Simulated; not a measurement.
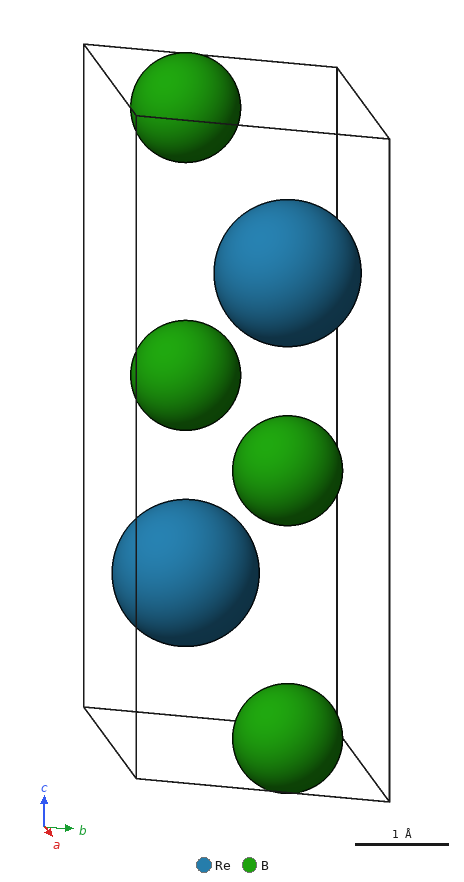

An orthographic spheres-only view of the structure, slightly off an axis. Thin lines show the simulation cell, with boundary atoms drawn in all their periodic places.

```xyz
6
Lattice="1.4447 2.5022 0.0000 -1.4447 2.5022 0.0000 0.0000 0.0000 7.4505" Properties=species:S:1:pos:R:3 pbc="T T T"
Re   -0.0001    1.6682    1.8626
Re   -0.0001    3.3362    5.5878
B    -0.0001    1.6682    4.0829
B    -0.0001    3.3362    0.3576
B    -0.0001    1.6682    7.0928
B     0.0000    3.3365    3.3676
```

Setup: DFT, PAW plane waves, PBE; plane waves to 420 eV, a 10×10×4 sampling of the Brillouin zone, cold smearing of 0.055 eV, no spin polarisation.

Question: Predict the Bader charges.

Answer: Re +0.53 e; B -0.26 e.

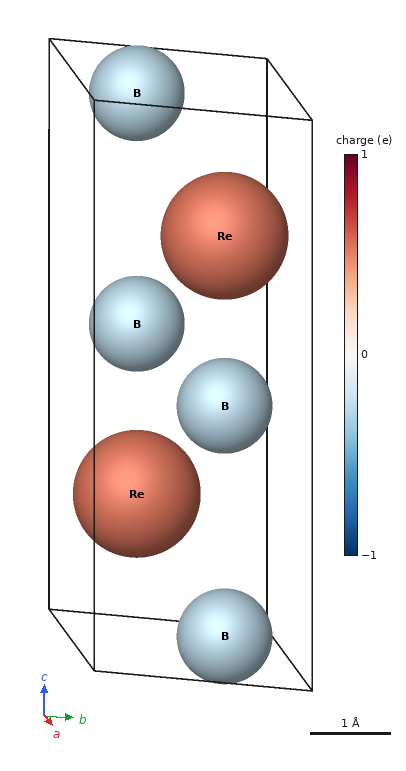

The atoms coloured by those charges.

Provenance: a structure as deposited in the Crystallography Open Database, scaled to 98.9 % of the listed volume; not relaxed. It went into a calculation with the program.

At this level of theory the cell isn't at rest (compressed, at 7 GPa), so its distances can differ from those at equilibrium, the more so the softer the solid.

The run behind this (6 atoms in its input) needed 47 s (wall time) on one thread (processor not recorded). The program was a development build.
